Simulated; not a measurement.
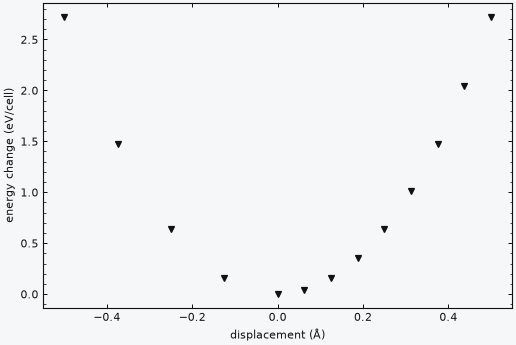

The figure shows the energy change against displacement.

Method: all atoms of one element of a crystal moved along a line, all else fixed, by plane-wave density functional theory with PAW datasets, free energies less that of the undisturbed cell, pressure positive in compression; scalar-relativistic. Level: r2SCAN, no spin polarisation.

> For which of these solids was it computed?
A. AlGaN₂, P-4m2 (No. 115), 10.9 Å³/atom, moved element N, direction [0.0, -0.82932, -0.55877]
B. ZnO, P6_3mc (No. 186), 11.9 Å³/atom, moved element Zn, direction [-0.82313, -0.47523, -0.31083]
C. SiC, F-43m (No. 216), 10.3 Å³/atom, moved element Si, direction [0.0, -0.70711, -0.70711]

C, SiC: energy change from 0.00 eV/cell to 2.72 eV/cell. The others give: ZnO, energy change from 0.0000 eV/cell to 0.0809 eV/cell; AlGaN₂, energy change from 0.00 eV/cell to 8.31 eV/cell.

For SiC, limits of the calculation: gap closes along the scan on a mesh chosen for the insulator; reference crystal is not relaxed.

For ZnO, limits of the calculation: reference crystal is not relaxed.

Run times: 24 of the runs behind this (r2SCAN single point; inputs of 2 to 4 atoms) took 1.6 s to 3.6 min of wall time each (median 52 s), on one thread of Intel Xeon 6975P-C (Granite Rapids) or Intel Xeon at 2.5 GHz (Skylake/Cascade Lake). The hosts were shared, so the times are rough. The program was a development build.
